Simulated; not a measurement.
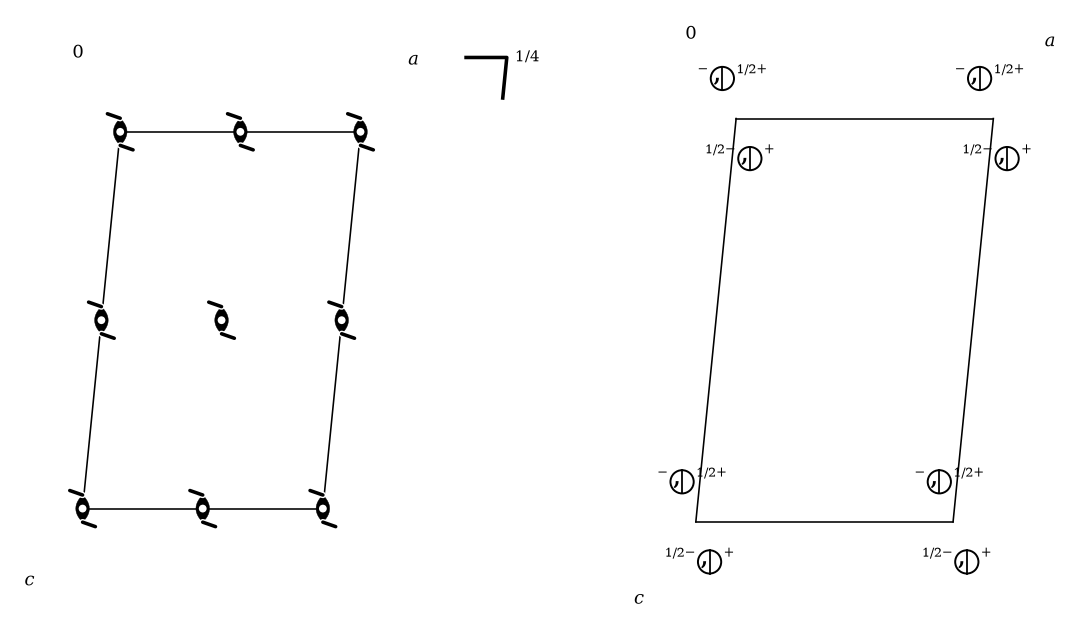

Symmetry elements (left) and general positions (right) of a space group, projected down b, computed from the operations of a computed or model structure of composition Ag2CO3.

Symbols follow the International Tables: origin at the upper left, the third axis towards the viewer; heavy, dashed, dotted, dash-dotted and dash-dot-dot lines are mirror, in-plane glide, out-of-plane glide, diagonal (n; with arrows d) and double (e) glide planes seen edge on; arrows at the rim are 2 (full head) and 2₁ (half head) axes in the plane; the corner sign is a plane parallel to the page; fractions are heights. Handed screw axes carry their printed symbol instead of tails.

A circle is a general position, a comma marks the mirror image, + and − with a fraction give the height (along the projection axis: ½+ is ½ plus the coordinate, − is its negative), and a split circle stands for two positions above each other.

Question: Identify the space group.

Answer: No. 11, P2₁/m; primitive monoclinic, point group 2/m, 4 general positions a cell.

Question: List the elements shown.

Answer: 2₁ axes along b at (0, 0), (0, 1/2), (1/2, 0), (1/2, 1/2); inversion centres at (0, 0), (0, 1/2), (1/2, 0), (1/2, 1/2); a mirror plane normal to b at height 1/4. Heights repeat every half period; positions are (c, a) fractions, modulo 1.

Question: Write the general positions (in any order).

Answer: x, y, z; −x, −y, −z; −x, y+1/2, −z; x, −y+1/2, z

Time and hardware: the PBEsol cell relaxation behind this (12 atoms in its input) took 7.4 min (wall time) on 4 threads of Arm Neoverse V1, with a peak memory of 1.3 GiB. Launch command: `dft run input.yaml --threads 4 --pin off --max-ram 12288MiB --backend cpu --events-out ev --progress --plain --runs-dir out`. The host was shared, so the time is rough. The program was a development build.
